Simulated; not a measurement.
Given this structure:

```yaml
crystal:
  lattice:
    - [3.44002, 0.00000, 0.00000]
    - [0.00000, 5.31079, 0.00000]
    - [0.00000, 0.00000, 25.90187]
  atoms:
    - { symbol: Ni, position: [0.25000, 0.95623, 0.29624] }
    - { symbol: Ni, position: [0.25000, 0.48443, 0.31820] }
    - { symbol: Ge, position: [0.75000, 0.19078, 0.32853] }
    - { symbol: Ge, position: [0.25000, 0.80432, 0.37764] }
    - { symbol: Ni, position: [0.75000, 0.50171, 0.39506] }
    - { symbol: Ni, position: [0.75000, 0.01346, 0.42190] }
    - { symbol: Ge, position: [0.25000, 0.31477, 0.44535] }
    - { symbol: Ge, position: [0.75000, 0.69513, 0.48393] }
    - { symbol: Ni, position: [0.25000, 0.99698, 0.50667] }
    - { symbol: Ni, position: [0.25000, 0.50068, 0.53288] }
    - { symbol: Ge, position: [0.75000, 0.19469, 0.55531] }
    - { symbol: Ge, position: [0.25000, 0.81773, 0.59610] }
    - { symbol: Ni, position: [0.75000, 0.51700, 0.61457] }
    - { symbol: Ni, position: [0.75000, 0.01843, 0.64471] }
    - { symbol: Ge, position: [0.25000, 0.32024, 0.66832] }
    - { symbol: Ge, position: [0.75000, 0.67342, 0.70376] }
```

### What crystal do these data define?

It has the composition NiGe. With Z = 8, the cell contains 8 Ni, 8 Ge. Counting contacts within bonding distance, the coordination numbers are Ni 3 to 6 (mean 5.2) and Ge 4 to 6 (mean 5.8). Some metal-metal contacts may not be counted.

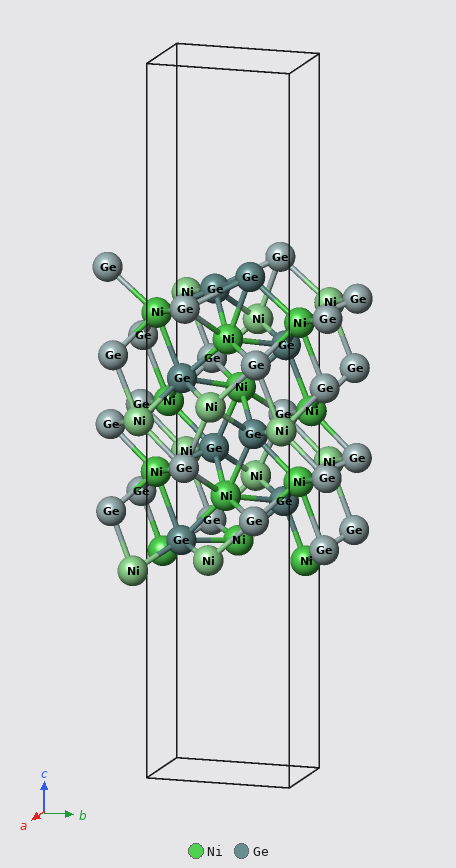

The figure gives a ball-and-stick picture of the atoms, viewed slightly off an axis. The wireframe shows the simulation cell. Every bond is drawn to its end, so some atoms lie outside the box, in fainter colours.

Starting structure: a structure based on an entry of the Crystallography Open Database, from which, or from its relaxed cell, a slab was cut. The atoms were relaxed in a fixed cell with DFT PBEsol, scalar-relativistic, plane waves, PAW.

Run time: the PBEsol relaxation behind this (16 atoms in its input) took 3.4 min (wall time) on 4 threads of Intel Xeon 6975P-C (Granite Rapids), with a peak memory of 2.5 GiB. The command was `dft run input.yaml --threads 4 --pin off --max-ram 10240MiB --backend cpu --events-out ev --progress --plain --runs-dir out`. The host was shared with other jobs. The program was a development build.
